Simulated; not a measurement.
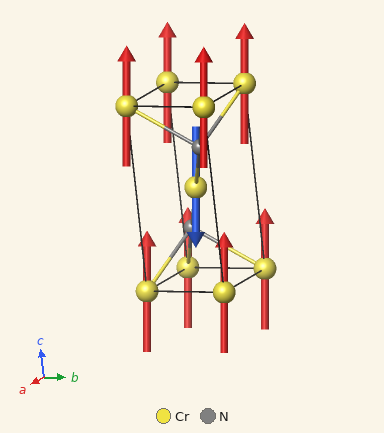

Drawn in the ball-and-stick manner and seen slightly off an axis. One cell (the run's own, in a reduced setting) is outlined, and atoms on its boundary appear in each equivalent place. Arrows are the site magnetic moments above 0.25 μB (those induced on non-metal atoms are left out); longer means larger, and red and blue are up and down (without spin-orbit coupling the axis itself is arbitrary).

This is the state reached for CrN. The calculation: DFT PBE, scalar-relativistic, plane waves, PAW, with a basis cut at 420 eV, k-points about 0.19 Å⁻¹ apart, Gaussian smearing of 0.05 eV, collinear spins.

> Classify the order and state the moments.

Antiferromagnetic (within this cell). Site moments: 1 Cr +2.2 μB and 1 Cr −2.2 μB. The net spin moment of the whole cell is 0.0 μB.

Provenance: a structure as deposited in the Crystallography Open Database. Earlier steps of the study may have refined or changed the cell and positions. The program was used for an electronic-structure calculation on it.

The PBE single point behind this (4 atoms in its input) took 4.4 s on 4 threads of Arm Neoverse V1, with a peak memory of 0.51 GiB. The command was `dft run input.yaml --threads 4 --pin off --max-ram 9216MiB --backend cpu --events-out ev --progress --plain --runs-dir out`. The host was shared with other jobs. The program was a development build.
